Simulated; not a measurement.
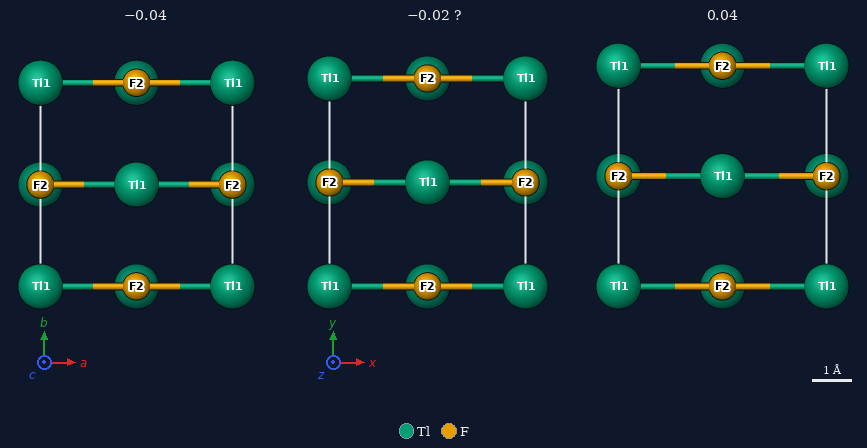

A crystal of TlF (Fmmm): the cell is strained equally along x and y, with the atoms kept at their fractional coordinates. x, y and z are the Cartesian axes of the input. The picture is a ball-and-stick view of the conventional cell (4 times the calculation's cell), seen along the c axis. Lengths and directions refer to the drawn axes.

Computed with DFT PBEsol, scalar-relativistic, plane waves, PAW. Set-up: plane-wave cutoff 420 eV; k-point mesh 8 × 8 × 8; occupations gaussian; smearing width 0.05 eV; no spin polarisation. Energies (free energies at the smearing named) are counted from the cell as listed in its source, which wasn't relaxed.

| strain | ΔE (meV/atom) |
| --- | --- |
| −0.040 | 56.5 |
| −0.030 | 35.4 |
| −0.020 | ? |
| −0.010 | 7.6 |
| 0.000 | 0.0 |
| 0.010 | −4.1 |
| 0.020 | −5.1 |
| 0.030 | −3.4 |
| 0.035 | −1.6 |
| 0.040 | 0.7 |

One row is withheld. What is its energy?

Answer. A straight line between the two neighbours gives 21.5 meV/atom. A cubic through the four nearest rows (−0.040, −0.030, −0.010, 0.000) gives, with Lagrange weights, (−0.1667)(56.5) + (0.6667)(35.4) + (0.6667)(7.6) + (−0.1667)(0.0) = 19.2 meV/atom. The calculation gives 19.3 meV/atom, so the cubic is 0.1 meV/atom too low and the straight line 2.2 meV/atom too high, as the curve bends upwards here.

The whole profile:

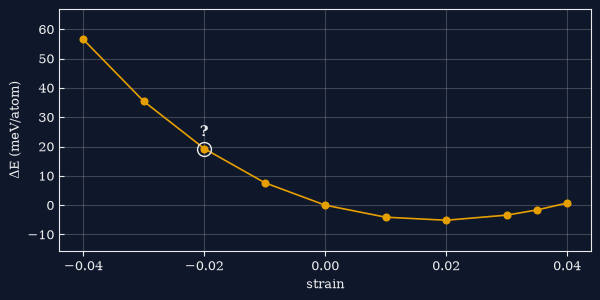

Time and hardware: 10 of the runs behind this (PBEsol single point; inputs of 2 atoms) needed 1.8 to 3.4 s of wall time each (median 2.2 s), on one thread (processor not recorded). Launch command: `dft run input.yaml --threads 1 --pin off --max-ram 1228MiB --backend cpu --events-out ev --progress --plain --runs-dir out`. The program was a development build.
